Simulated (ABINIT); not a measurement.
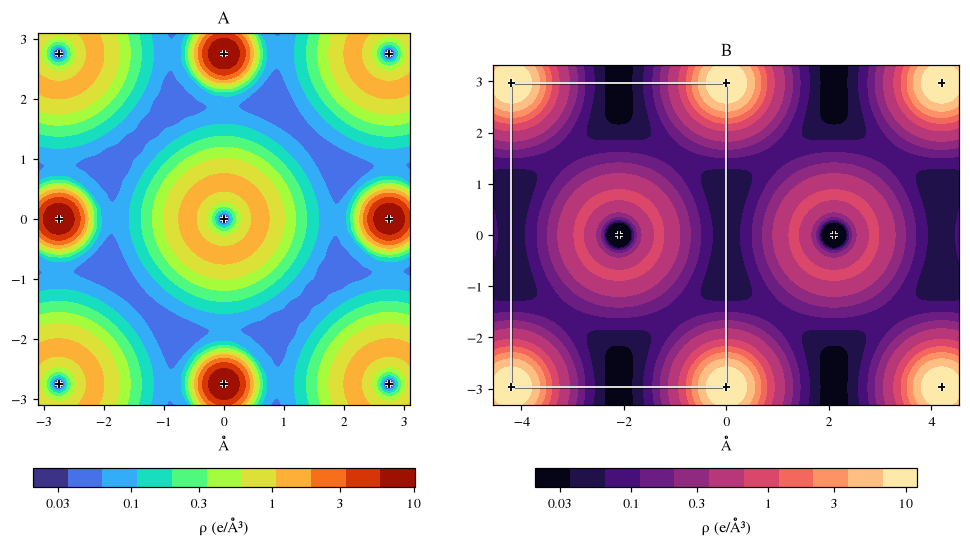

The valence charge density (pseudo) of 2 systems, each on a plane through atoms (crosses mark nuclei in the plane).

All numbers below come from ABINIT, Kohn-Sham DFT of a periodic cell, LDA, JTH PAW LDA v2.0.

System 1: LiBr, the (100) plane of the conventional cell. Space group Fm-3m; computed pressure about −3 GPa in this cell.

```xyz
8
Lattice="5.5013 0.0000 0.0000 0.0000 5.5013 0.0000 0.0000 0.0000 5.5013" Properties=species:S:1:pos:R:3 pbc="T T T"
Br    2.7506    0.0000    0.0000
Br    0.0000    2.7506    0.0000
Br    0.0000    0.0000    2.7506
Br    2.7506    2.7506    2.7506
Li    0.0000    0.0000    0.0000
Li    2.7506    2.7506    0.0000
Li    2.7506    0.0000    2.7506
Li    0.0000    2.7506    2.7506
```

System 2: TlI, the (101) plane of the conventional cell. Space group Pm-3m; computed pressure about −2 GPa in this cell.

```yaml
crystal:
  lattice:
    - [4.19800, 0.00000, 0.00000]
    - [0.00000, 4.19800, 0.00000]
    - [0.00000, 0.00000, 4.19800]
  atoms:
    - { symbol: Tl, position: [0.00000, 0.00000, 0.00000] }
    - { symbol: I, position: [0.50000, 0.50000, 0.50000] }
```

Question: Match each panel to its system.

Answer: Panel A is system 1, LiBr: the plane holds Br and Li. Li–Br (2.75 Å): ρ is about 0.19 e/Å³ halfway. Panel B is system 2, TlI: the plane holds Tl and I. Tl–I (3.64 Å): ρ is about 0.09 e/Å³ halfway.

Time and hardware: of two timed runs behind this (LDA band structure; inputs of 2 atoms), the shorter needed 7.2 s of wall time and the longer 40 s, on 4 MPI ranks of AMD EPYC 7R43 (Zen 3) or Intel Xeon Platinum 8259CL (Skylake/Cascade Lake). Launch command: `mpirun --bind-to none -np 4 abinit run.abi > log 2>&1`. The hosts were shared, so the times are rough.
